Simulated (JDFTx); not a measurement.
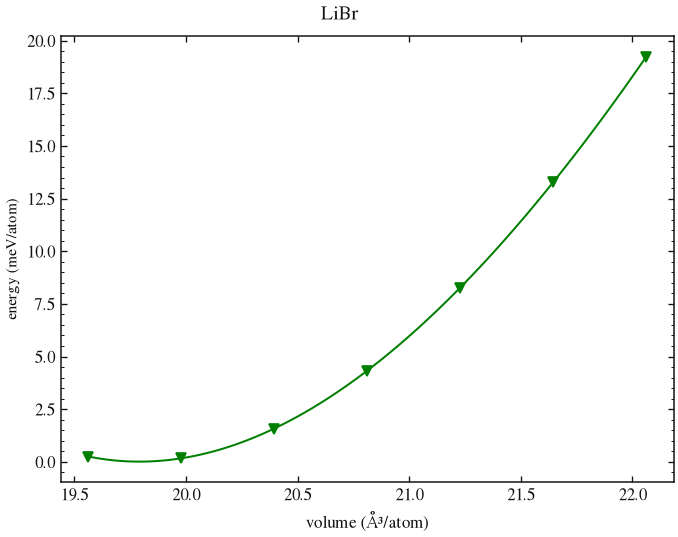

The plot gives the computed energy against volume for LiBr, space group Fm-3m (No. 225).

Cell as given: a = 3.890 Å, b = 3.890 Å, c = 3.890 Å, α = 60.00°, β = 60.00°, γ = 60.00°; 2 atoms.

How it was computed, with JDFTx 1.7.0 (patched build): plane-wave DFT, no spin polarisation; energies at scaled volumes of the given cell, shape and fractions fixed, counted from the fit's minimum, third-order Birch-Murnaghan fit. Level: PBEsol.

- k mesh: 8×8×8
- occupations: Fermi–Dirac
- smearing width: 0.05 eV
- potentials: PseudoDojo SR PBEsol 0.4.1 standard
- wave cutoff: 1007 eV
- density cutoff: 8055 eV

Q: Give the fitted equation-of-state parameters.

A: A third-order Birch–Murnaghan fit gives V0 = 19.79 Å³/atom, B0 = 28.8 GPa and B′ = 4.4.

The computed values:

| volume (Å³/atom) | energy (meV/atom) |
| --- | --- |
| 19.56 | 0.24 |
| 19.98 | 0.16 |
| 20.40 | 1.57 |
| 20.81 | 4.32 |
| 21.23 | 8.27 |
| 21.64 | 13.28 |
| 22.06 | 19.24 |
